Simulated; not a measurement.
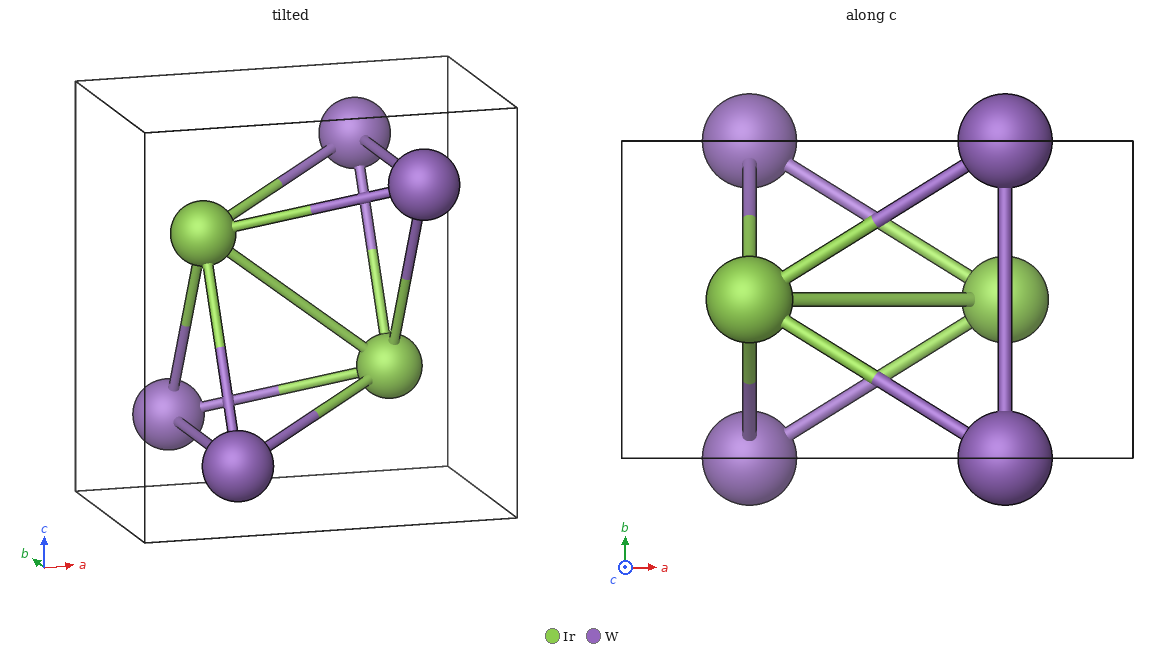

Crystal structure, ball-and-stick style, seen slightly off an axis and along the c axis. The conventional unit cell is outlined; an atom on or near a face, edge or corner is repeated at each equivalent position. Cell: a = 4.49 Å, b = 2.78 Å, c = 4.85 Å, α = 90.00°, β = 90.00°, γ = 90.00°.

The structure comes from a structure as deposited in the Crystallography Open Database. Earlier steps of the study, as a rule a relaxation of our own, may have changed the cell and positions, so they can lie some per cent off the listed ones. It was the input of a calculation with the program.

> What is this?

The material is IrW. The symmetry is that of Pmma (No. 51), on a primitive orthorhombic lattice. Atoms per cell: 4 (2 Ir, 2 W). Each Ir atom is coordinated by eight W and four Ir in an anticuboctahedral arrangement (about 2.7 to 2.8 Å to W, 2.8 Å to Ir). About every W there are eight Ir and four W in an anticuboctahedral arrangement (about 2.7 to 2.8 Å to Ir, 2.8 Å to W). The bonds build a three-dimensional framework.

Level of theory and settings: unnamed code, DFT LDA, scalar-relativistic, plane waves, PAW, E_cut = 420 eV, the zone sampled with 10×16×10 points, Gaussian smearing of 0.1 eV, no spin polarisation.

> What does the calculation say: metal or gapped?

No gap: in this calculation bands cross the Fermi level.

> Predict the Bader charges.

Ir -0.81 e; W +0.81 e.

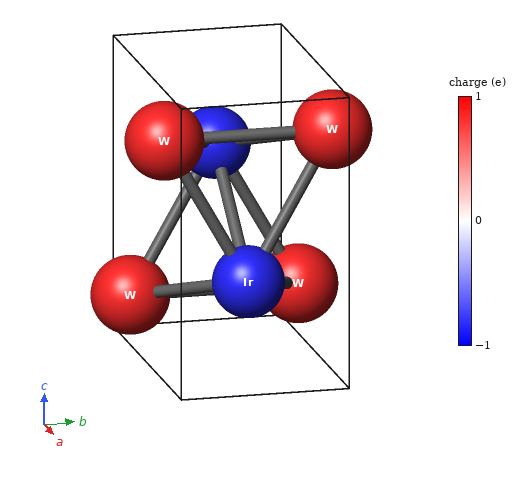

The atoms coloured by those charges. The run's cell of 4 atoms is drawn.

> Is the structure relaxed at this level of theory?

No. The largest force is 0.04 eV/Å, on Ir. The pressure is -15.5 GPa, so the cell would contract.

A run of the LDA single point behind this (4 atoms in its input) took 79 s of wall time on one thread of AMD EPYC 9R45 (Zen 5), with a peak memory of 1.1 GiB. Command: `dft run input.yaml --threads 1 --pin off --max-ram 2560MiB --backend cpu --events-out ev --progress --plain --runs-dir out`. The host was shared, so the time is rough. The program was a development build.
